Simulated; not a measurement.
**ZnO: 5 runs along one coordinate**

System: ZnO (P1, 4 atoms in the cell).
Method: DFT PBE, scalar-relativistic, plane waves, PAW, no spin polarisation.

The 5 runs differ only in the geometry, by a shift of atoms along one path in a fixed cell. The shift s is measured from run 3: Zn2 moves along the Cartesian direction (1.00, 0.00, 0.00), and Zn1, O3 and O4 with it in fixed proportion. The structure derives from an entry of the Crystallography Open Database.

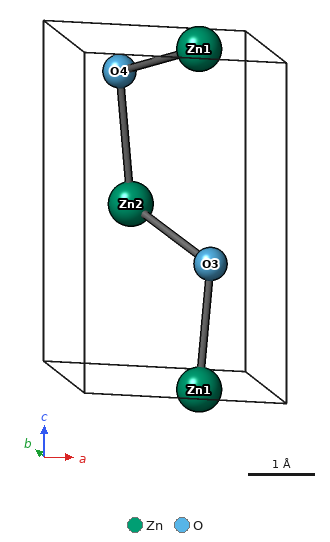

Figure 1. The structure of run 3 (ball-and-stick view of the cell of the calculation, set on other vectors, seen slightly off an axis; atoms are numbered from 1 in the order of the input).

**Input of run 3**
```yaml
crystal:
  lattice:
    - [3.2790867922, 0.0, 0.0]
    - [-1.6395433961, 2.8397724632, 0.0]
    - [0.0, 0.0, 5.2928719384]
  atoms:
    - { symbol: Zn, position: [0.294298075, 0.6666666667, 0.0022457204] }
    - { symbol: Zn, position: [0.705701925, 0.3333333333, 0.5007160414] }
    - { symbol: O, position: [0.3646662198, 0.6666666667, 0.3665813716] }
    - { symbol: O, position: [0.6353337802, 0.3333333333, 0.8946568666] }
basis:
  ecutwfc: 520.0
kpoints:
  mp_grid: { grid: [9, 9, 6] }
hamiltonian:
  xc: pbe
scf:
  occupations: { method: gaussian, width: 0.05 }
output:
  forces: true
  stress: true
  eigenvalues: true
```

Command:
```bash
dft run input.yaml --threads 1 --pin off --max-ram 2048MiB --backend cpu --events-out ev --progress --plain --runs-dir out
```

Lattice vectors (Å) and fractional positions of run 3:
```
   3.279087    0.000000    0.000000
  -1.639543    2.839772    0.000000
   0.000000    0.000000    5.292872
Zn  0.294298  0.666667  0.002246
Zn  0.705702  0.333333  0.500716
O   0.364666  0.666667  0.366581
O   0.635334  0.333333  0.894657
```

Run 4 differs from it as follows:
```diff
-    - { symbol: Zn, position: [0.294298075, 0.6666666667, 0.0022457204] }
-    - { symbol: Zn, position: [0.705701925, 0.3333333333, 0.5007160414] }
-    - { symbol: O, position: [0.3646662198, 0.6666666667, 0.3665813716] }
-    - { symbol: O, position: [0.6353337802, 0.3333333333, 0.8946568666] }
+    - { symbol: Zn, position: [0.2747804458, 0.6666666667, 0.0022457204] }
+    - { symbol: Zn, position: [0.7252195542, 0.3333333333, 0.5007160414] }
+    - { symbol: O, position: [0.3803326631, 0.6666666667, 0.3665813716] }
+    - { symbol: O, position: [0.6196673369, 0.3333333333, 0.8946568666] }
```

**Results, with one run withheld**

| run | shift s of Zn2 (Å) | free energy per atom, from the lowest run given (meV) | pressure (GPa) | gap on the mesh (eV) | force along the path (eV/Å) |
| --- | --- | --- | --- | --- | --- |
| 1 | −0.1280 | 0.00 | 0.56 | 0.68 | 0.000 |
| 2 | −0.0640 | 2.13 | 0.45 | 0.68 | −0.268 |
| 3 | 0.0000 | 8.68 | 0.15 | 0.67 | −0.554 |
| 4 | 0.0640 | ? | ? | ? | ? |
| 5 | 0.1280 | 36.64 | −0.88 | 0.66 | −1.211 |

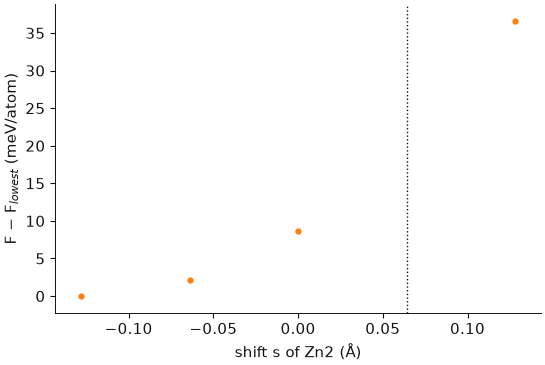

Figure 2. Free energy per atom of the runs given; the dotted line marks run 4.

Fit the runs given and predict run 4.

A quadratic polynomial in the coordinate, fitted to the 4 runs given, misses them by at most 0.12 meV per atom. With x = s + 0.0160, it reads F = 6.6304 + 124.21 x + 583.94 x² (meV per atom). At run 4 it gives 20.30 meV per atom, and the run itself gives 20.03. The slope of the fit gives a force −dF/ds of −0.871 eV/Å along the path (summed over the atoms that move), and the printed forces give −0.869 eV/Å. The fit has its minimum at s = −0.1224 Å.

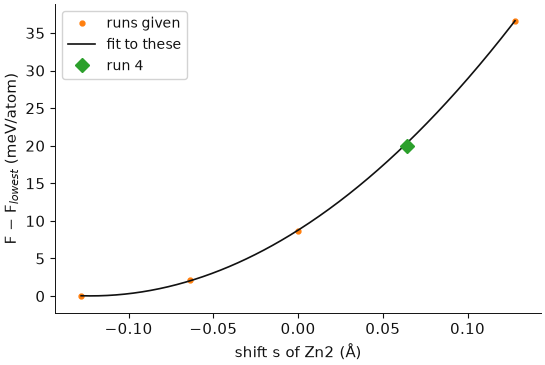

Figure 3. The fit and the withheld run.

**Output, shortened to warnings, some set-up lines, iterations and results (run 4)**
```
Basis set: ecut = 520 eV, 1315 PW (Γ), exchange–correlation on 50×50×80 points (8 copies of the dense FFT grid, shifted against one another)
Symmetry: 1 space group operations
k-points: 244 of 486 (time reversal used)
Initial density: superposition of atomic densities (neutral atoms: chi_scale 0, normalization atom), corrected by the library's trained network
[...]
SCF iter   1: F=—  HF=-7773.545827 eV  |F-HF|=—  |Δ(HF+E_count)|=         —  Δρ=1.35e-3  dr2=2.69e-4  ethr=1.77e-3  ⟨swp⟩=5.9  Hψ=24413  notcnv=0
SCF iter   2: F=—  HF=-7773.546943 eV  |F-HF|=—  |Δ(HF+E_count)|=   1.12e-3  Δρ=8.78e-4  dr2=1.85e-4  ethr=7.47e-7  ⟨swp⟩=2.8  Hψ=13655  notcnv=0
SCF iter   3: F=—  HF=-7773.547030 eV  |F-HF|=—  |Δ(HF+E_count)|=   8.75e-5  Δρ=5.46e-4  dr2=9.96e-5  ethr=5.15e-7  ⟨swp⟩=2.1  Hψ=9511  notcnv=0
SCF iter   4: F=—  HF=-7773.546994 eV  |F-HF|=—  |Δ(HF+E_count)|=   3.58e-5  Δρ=1.07e-4  dr2=3.77e-6  ethr=2.77e-7  ⟨swp⟩=2.0  Hψ=9272  notcnv=0
SCF iter   5: F=—  HF=-7773.546998 eV  |F-HF|=—  |Δ(HF+E_count)|=   3.49e-6  Δρ=1.04e-4  dr2=3.57e-6  ethr=1.05e-8  ⟨swp⟩=2.0  Hψ=9760  notcnv=0
SCF iter   6: F=—  HF=-7773.546997 eV  |F-HF|=—  |Δ(HF+E_count)|=   1.11e-6  Δρ=3.87e-5  dr2=5.40e-7  ethr=9.92e-9  ⟨swp⟩=2.1  Hψ=9184  notcnv=0
SCF iter   7: F=-7773.546997 eV  HF=-7773.546997 eV  |F-HF|=3.03e-9  |Δ(HF+E_count)|=   1.07e-7  Δρ=6.73e-6  dr2=1.94e-8  ethr=2.78e-10  ⟨swp⟩=3.1  Hψ=24269  notcnv=0
SCF 1 converged in 7 iterations: F = -7773.546997 eV  dr2 = 1.94e-8
SCF converged after 7 iterations
Free energy (F): -7773.546997 eV
Harris-Foulkes:  -7773.546997 eV  (|F-HF|=3.03e-9)
Internal energy: -7773.546997 eV  (E = F + TS)
E sigma→0 (E₀):  -7773.546997 eV
Fermi energy:    7.061501 eV
--- Per-component energies (eV) ---
  E_band       = 50.340833
  E_kinetic    = 609.158918
  E_local      = -4050.377521  (includes V_loc(G=0)·N_el)
  E_nonlocal   = 1336.294327
  E_hartree    = 1662.528579
  E_xc         = -419.097578
  E_vxc        = -288.687133  (∫ρ·V_xc dr)
  E_paw        = -3981.230246  (= ΣΔE_a)
  E_vpaw       = -881.108418  (= ΣTr[D̂ρ^β])
  E_aug_tail   = 0.001600  (compensation charges beyond the density's cutoff)
  E_ewald      = -2930.825075
  E_smearing   = -0.000000  (= −TS)
  E_closure    = -0.000000  (closes the sum)
  Σ components = -7773.546997   (vs F -7773.546997, Δ=0.00e0)
--- Forces (eV/Å), atoms counted from 1 ---
  atom   1  Zn     0.33399333     0.04424556    -0.17118026
  atom   2  Zn    -0.41797015    -0.04525321     0.17924581
  atom   3  O     -0.03098882     0.04671780     1.04310907
  atom   4  O      0.11497941    -0.04570988    -1.05119487
  max |Σ_I F_I| component: 2.03e-5 eV/Å
--- Stress (GPa, compression-positive) ---
       -0.645127       0.405294       0.817981
        0.405294       0.004880       0.047818
        0.817981       0.047817      -0.301322
  P = ⅓ Tr σ = -0.3139 GPa (-3.139 kbar)
```

Time and hardware: 5 timed runs behind this (PBE single point; inputs of 4 atoms) took 4.5 to 16 s of wall time each (median 16 s), on one thread of Intel Xeon 6975P-C (Granite Rapids). The hosts were shared, and the program was a development build.
